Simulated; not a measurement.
```
Ce Mo Si C
1.0
     4.21756    0.00000    0.00000
     0.00000    4.21756    0.00000
     0.00000    0.00000    5.36309
Ce Mo Si C
1 2 2 1
Direct
  0.00000 0.00000 0.50000
  0.00000 0.50000 0.00000
  0.50000 0.00000 0.00000
  0.50000 0.50000 0.27883
  0.50000 0.50000 0.72117
  0.00000 0.00000 0.00000
```

Space group P4/mmm; a cell that goes back to a database of computed crystals (as listed there, or changed since), not necessarily the ambient phase; the SCF solution may not be the lowest one; no Hubbard U on the f states and no spin–orbit coupling; the program warned that a starting moment wasn't kept; spin-polarised, but the moments vanished.

Computed with an electronic-structure code, Kohn-Sham DFT of a periodic cell, PBE, built-in PAW.

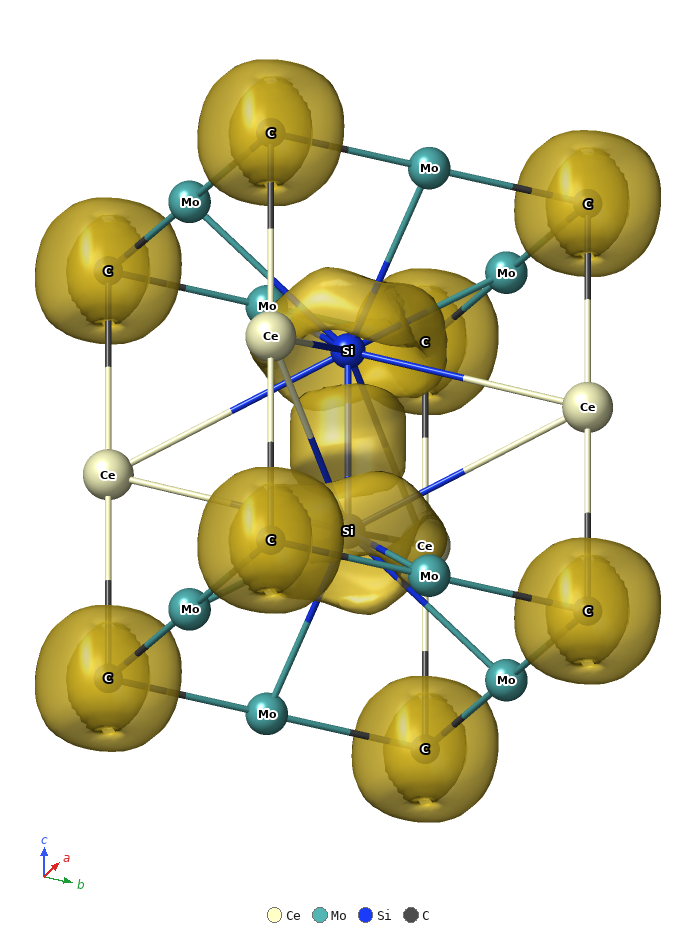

CeSi$_{2}$Mo$_{2}$C. Isosurface of the ELF at 0.7 (yellow), seen at an oblique angle. Only the valence region is drawn (cores and ρ < 0.01 e/Å³ removed). Sticks mark near contacts.

Core electrons are frozen (PAW), and the valence fields are smoothed inside the atomic spheres.

**Identify the bonds, lone pairs and shells in this picture.**

At this value the surface marks out one region between bonded Si–Si atoms, one region wrapped around C (its valence shell) and two regions wrapped around Si (the valence shell of each), counted in one cell of 6 atoms. Regions shared between cells count once. Along the contacts the grid gives the following. Mo–C (2.11 Å): the ELF peaks at about 0.80 in the valence shell of C, 0.6 Å from its nucleus, and is about 0.25 at the midpoint. Si–Si (2.37 Å): the ELF peaks at about 0.85 between the atoms.

Cost: the PBE single point behind this (6 atoms in its input) took 7.1 s (wall time) on 2 threads of Intel Xeon 6975P-C (Granite Rapids), with a peak memory of 0.62 GiB. Command: `dft run input.yaml --threads 2 --pin off --max-ram 5120MiB --backend cpu --events-out ev --progress --plain --runs-dir out`. The host was shared, and the program was a development build.
